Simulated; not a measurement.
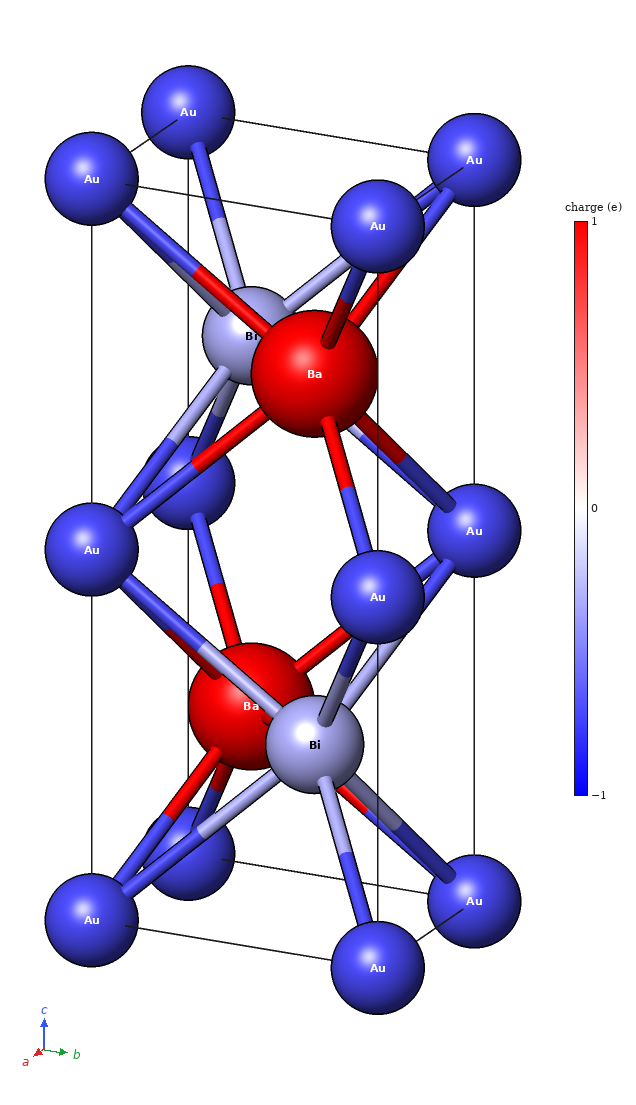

This ball-and-stick model is shown slightly off an axis. The simulation cell is outlined; an atom on or near a face, edge or corner is repeated at each equivalent position. The atoms of this BaBiAu cell are coloured by their Bader charge.

Setup: DFT, PAW plane waves, PBE; wavefunction cutoff 420 eV, Brillouin-zone sampling on a 6×6×3 mesh, cold smearing of 0.012 eV, no spin polarisation. The pressure of the cell is 14 GPa.

> Which way does the charge move?

Most positive: Ba; most negative: Au. Charges: about Ba +1.0 e; Bi -0.3 e; Au -0.7 e.

Provenance: a structure as deposited in the Crystallography Open Database, scaled to 97.1 % of the listed volume; not relaxed. It was run through an electronic-structure code as a DFT input.

At this level of theory the cell isn't at rest (compressed, at 14 GPa), so its distances can differ from those at equilibrium, the more so the softer the solid.

Time and hardware: the run behind this (6 atoms in its input) took 41 s (wall time) on one thread (processor not recorded). The program was a development build.
